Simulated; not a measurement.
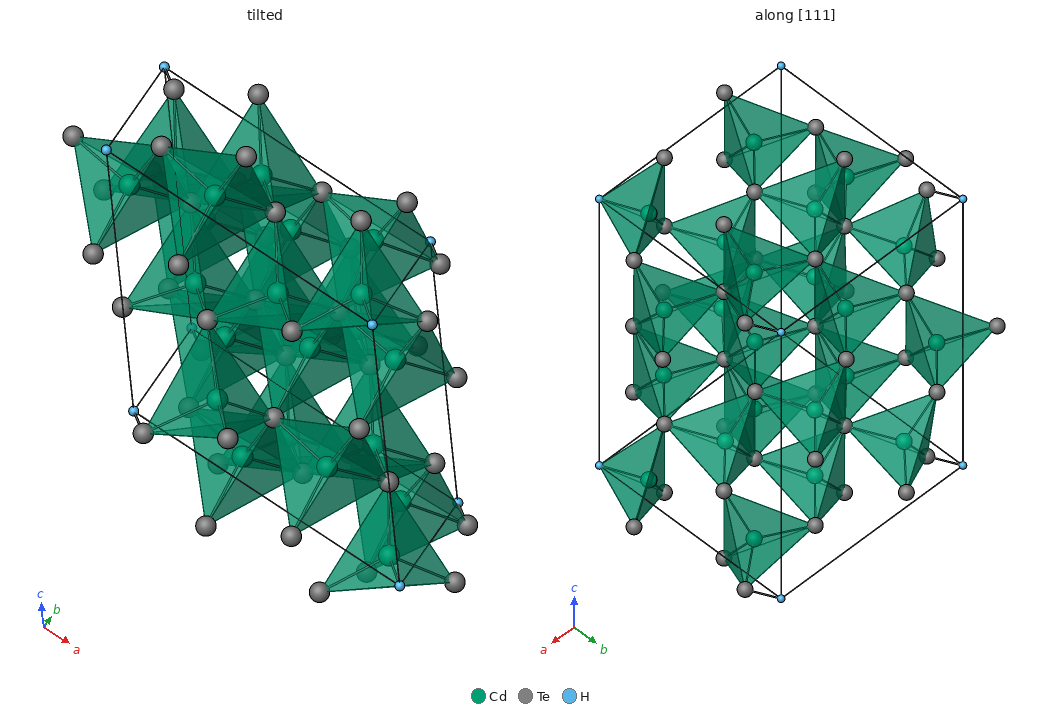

Drawn in the polyhedral manner and seen slightly off an axis and along [111]. The frame is the simulation cell; atoms at its boundary are shown with their periodic copies. Some neighbours outside the box are added.

- Formula: Cd$_{16}$Te$_{16}$H.
- No symmetry beyond translations is left (P1).
- Cell content 16 Cd, 16 Te, 1 H; Z = 1.

Source of the structure: a structure listed in the Materials Project, repeated into a supercell with a point defect put in. The atoms were relaxed in a fixed cell with the program, DFT PBE, scalar-relativistic, plane waves, PAW.

Run time: the PBE relaxation behind this needed 11 min of wall time on 4 threads of Intel Xeon at 2.6 GHz (Ice Lake). Shared host; development build.
